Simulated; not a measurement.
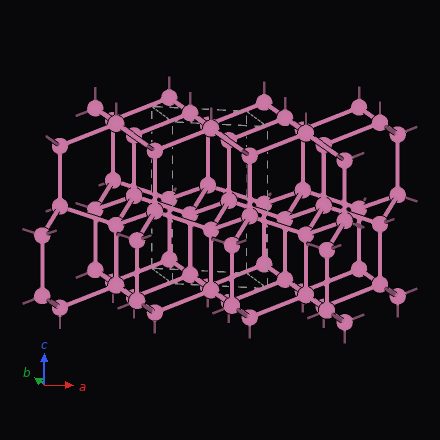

The picture shows a finite piece of the underlying net of a crystal structure, nodes on the atoms' positions. Nodes are coloured by topological kind. Edges to nodes outside the piece are drawn as stubs.

> What net is this?

A uninodal 4-connected, three-periodic net. It is the lon net, known from lonsdaleite, wurtzite and tridymite.

> Give point symbol and coordination sequence.

6⁶, sequence 4, 12, 25, 44, 67.

The net was derived as follows. AlP (space group P6_3mc, No. 186): the geometry relaxed with the program, DFT, r2SCAN, plane waves, PAW. Bonds are taken as Al–P below 2.7 Å; no other contact counts. The graph is simplified in the usual way: terminal and isolated atoms are pruned, two-connected atoms become edges. Al and P are 4-connected nodes.

The r2SCAN relaxation behind this (4 atoms in its input) took 9.7 s of wall time on 2 threads of AMD EPYC 9R45 (Zen 5). The host was shared with other jobs. The program was a development build.
